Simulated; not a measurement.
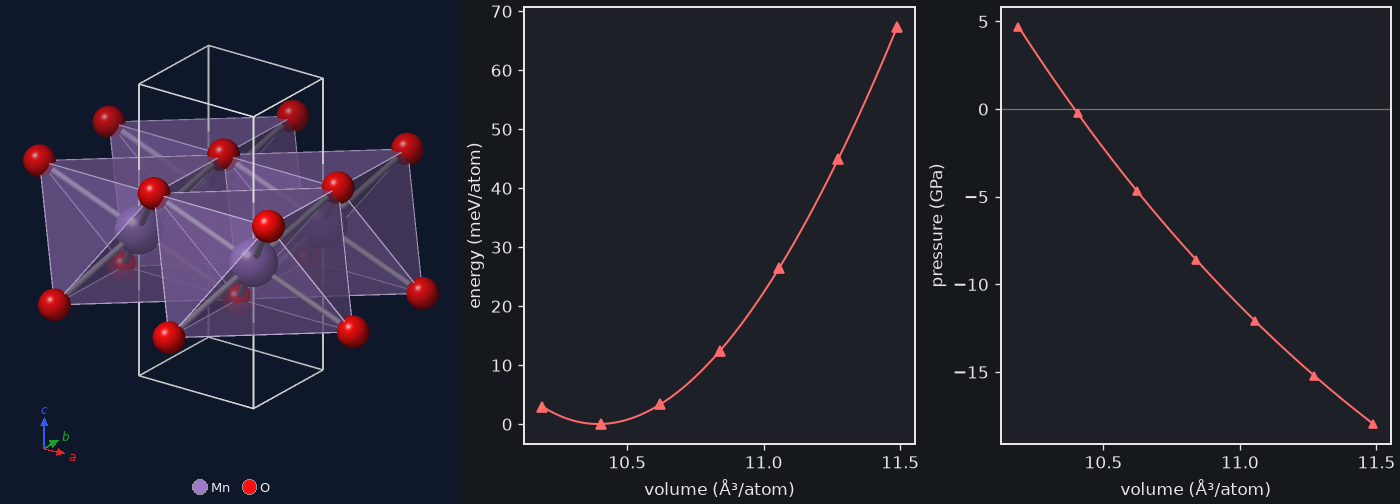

The plot gives the computed energy and pressure against volume for MnO₂, space group P-3m1 (No. 164). The conventional cell is drawn beside the plot.

Cell as given: a = 2.857 Å, b = 2.857 Å, c = 4.601 Å, α = 90.00°, β = 90.00°, γ = 120.00°; 3 atoms.

Computed with an electronic-structure code: all-electron LAPW DFT, collinear spins; energies at scaled volumes of the given cell, shape and fractions fixed, counted from the fit's minimum, third-order Birch-Murnaghan fit. Level: LDA, collinear spin.

k mesh 11×11×6; occupations Fermi–Dirac; smearing width 0.05 eV; potentials all electron LAPW, scalar relativistic; program settings basis error eV/atom 0.002.

Question: Give the fitted equation-of-state parameters.

Answer: A third-order Birch–Murnaghan fit gives V0 = 10.39 Å³/atom, B0 = 226 GPa and B′ = 4.6.

Question: What does the pressure do across the range?

Answer: It falls from 4.71 GPa at volume 10.19 Å³/atom to −17.97 GPa at 11.49 Å³/atom, and changes sign near 10.40 Å³/atom.

Limits of the calculation: the atomic fractions, and in a volume scan the shape, are frozen while scaling, which makes layered, chain and framework solids too stiff.

Cost: a run of the LDA equation of state behind this (3 atoms in its input) took 5.2 min (wall time) on 4 threads of Intel Xeon at 2.5 GHz (Skylake/Cascade Lake). The host was shared, and the program was a development build.
